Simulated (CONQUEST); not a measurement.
## A series of single points on SnSb

System: SnSb (12 atoms in the cell).
Method: Kohn-Sham DFT of a periodic cell, PBEsol, PseudoDojo NC PBEsol, no spin polarisation (CONQUEST 1.3).

The 7 runs differ only in the geometry, by an even scaling of the cell at fixed fractional positions. The structure derives from an entry of the Crystallography Open Database.

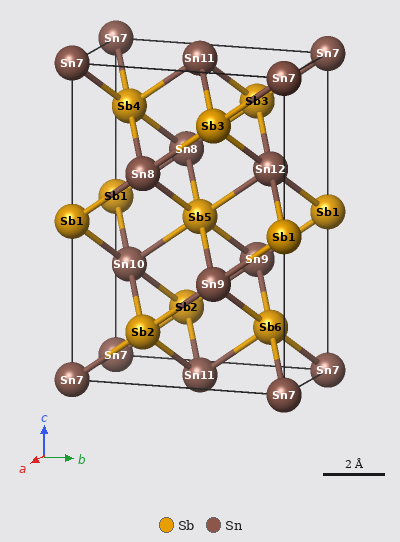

Figure 1. The structure of run 4 (ball-and-stick view of the cell of the calculation, seen slightly off an axis; atoms are numbered from 1 in the order of the input).

## Input of run 4
```
IO.Title SnSb
IO.Coordinates coords.dat
IO.FractionalAtomicCoords T
IO.Iprint 2
IO.Iprint_init 1
General.NumberOfSpecies 2
General.PseudopotentialType hamann
AtomMove.TypeOfRun static
AtomMove.FullStress T
Grid.PointsAlongX 48
Grid.PointsAlongY 72
Grid.PointsAlongZ 100
DM.SolutionMethod diagon
Diag.MPMesh T
Diag.GammaCentred T
Diag.MPMeshX 6
Diag.MPMeshY 4
Diag.MPMeshZ 3
Diag.kT 0.00183747
minE.SCTolerance 1e-6
SC.MaxIters 100
IO.AtomChargeOutput T
%block ChemicalSpeciesLabel
1 121.750 Sb
2 118.710 Sn
%endblock
```

Command:
```bash
OMP_NUM_THREADS=1 Conquest
```

Lattice vectors (Å) and fractional positions of run 4:
```
   4.306829    0.000000    0.000000
   0.000000    7.459647    0.000000
   0.000000    0.000000   10.721242
Sb  0.000000  0.000000  0.500000
Sb  0.000000  0.333333  0.166667
Sb  0.000000  0.666667  0.833333
Sb  0.500000  0.166667  0.833333
Sb  0.500000  0.500000  0.500000
Sb  0.500000  0.833333  0.166667
Sn  0.000000  0.000000  0.000000
Sn  0.000000  0.333333  0.666667
Sn  0.000000  0.666667  0.333333
Sn  0.500000  0.166667  0.333333
Sn  0.500000  0.500000  0.000000
Sn  0.500000  0.833333  0.666667
```

Run 5 has the same physical settings and fractional positions; its lattice vectors (Å) are:
```
   4.335352    0.000000    0.000000
   0.000000    7.509050    0.000000
   0.000000    0.000000   10.792246
```

## Results, with one run withheld

| run | volume per atom (Å³) | free energy per atom, from the lowest run given (meV) | pressure (GPa) |
| --- | --- | --- | --- |
| 1 | 26.982 | 12.97 | 3.37 |
| 2 | 27.556 | 4.02 | 1.75 |
| 3 | 28.130 | 0.00 | 0.44 |
| 4 | 28.704 | 0.94 | −0.83 |
| 5 | 29.278 | ? | ? |
| 6 | 29.852 | 14.67 | −2.82 |
| 7 | 30.426 | 26.45 | −3.79 |

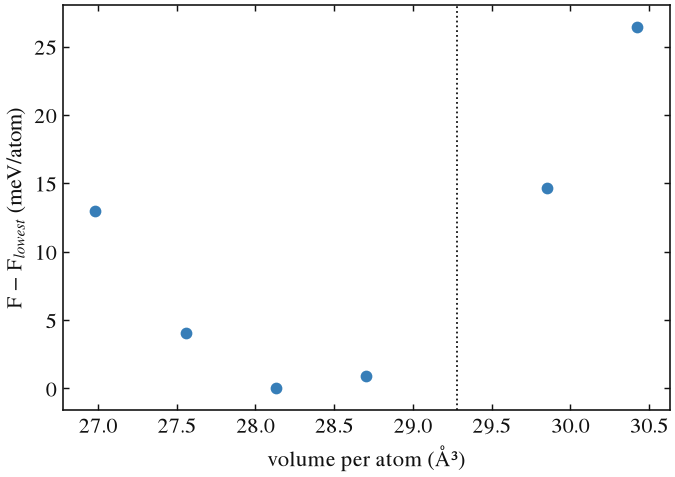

Figure 2. Free energy per atom of the runs given; the dotted line marks run 5.

What should run 5 give?

A cubic polynomial in V^(−2/3) (the Birch–Murnaghan form), fitted to the 6 runs given, misses them by at most 0.12 meV per atom. With x = V^(−2/3) − 0.10701 Å⁻², it reads F = 0.35642 − 1408.7 x + 1.051e+06 x² + 5.5128e+06 x³ (meV per atom). At run 5 it gives 5.96 meV per atom, and the run itself gives 6.03. The slope of the fit gives a pressure −dF/dV of −1.93 GPa there, and the run prints −2.00 GPa. The two needn't agree exactly: the fit is approximate, and the printed stress carries an error of its own. The fit has its minimum at 28.302 Å³ per atom, where V d²F/dV² gives 62 GPa. Cell shape and fractional positions are held, so this is the stiffness under even scaling; the relaxed bulk modulus wasn't computed.

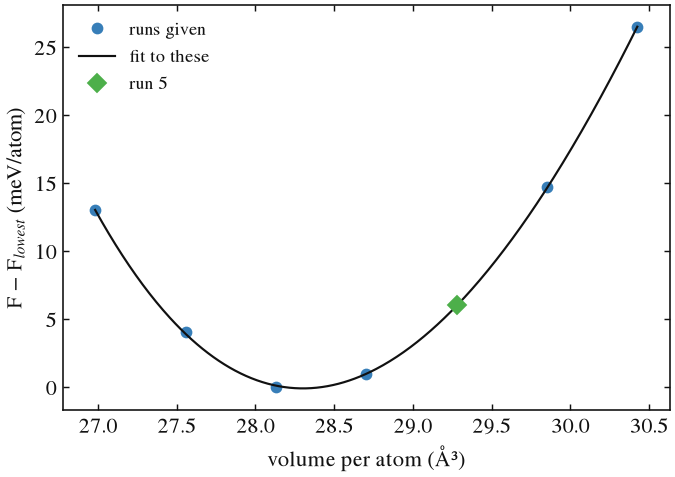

Figure 3. The fit and the withheld run.

## Some lines of the output (run 5)
```
[...]
          DFT Total Energy                 :     -1016.336726531447766 Ha
          Free Energy (E-TS)               :     -1016.359384291643437 Ha
          DFT Total Energy                 :     -1016.355025567910843 Ha
          Free Energy (E-TS)               :     -1016.357724317194993 Ha
          DFT Total Energy                 :     -1016.355973065883973 Ha
          Free Energy (E-TS)               :     -1016.357672576479558 Ha
          DFT Total Energy                 :     -1016.356053125309813 Ha
          Free Energy (E-TS)               :     -1016.357690863618927 Ha
          DFT Total Energy                 :     -1016.355914700004178 Ha
          Free Energy (E-TS)               :     -1016.357675563102816 Ha
          DFT Total Energy                 :     -1016.356055257168123 Ha
      | Free Energy as E-TS      =     -1016.357675563102816 Ha
      |* DFT total energy        =     -1016.356055257168123 Ha
    force: Average pressure:     -2.00094506 GPa
```

Notes: With a small basis of atomic orbitals these values can differ much from converged plane-wave results.

Run times: 7 timed runs behind this (PBEsol equation of state) took 2.2 to 2.5 min of wall time each (median 2.3 min), on one thread of Intel Xeon Platinum 8488C (Sapphire Rapids). The hosts were shared, so the times are rough.
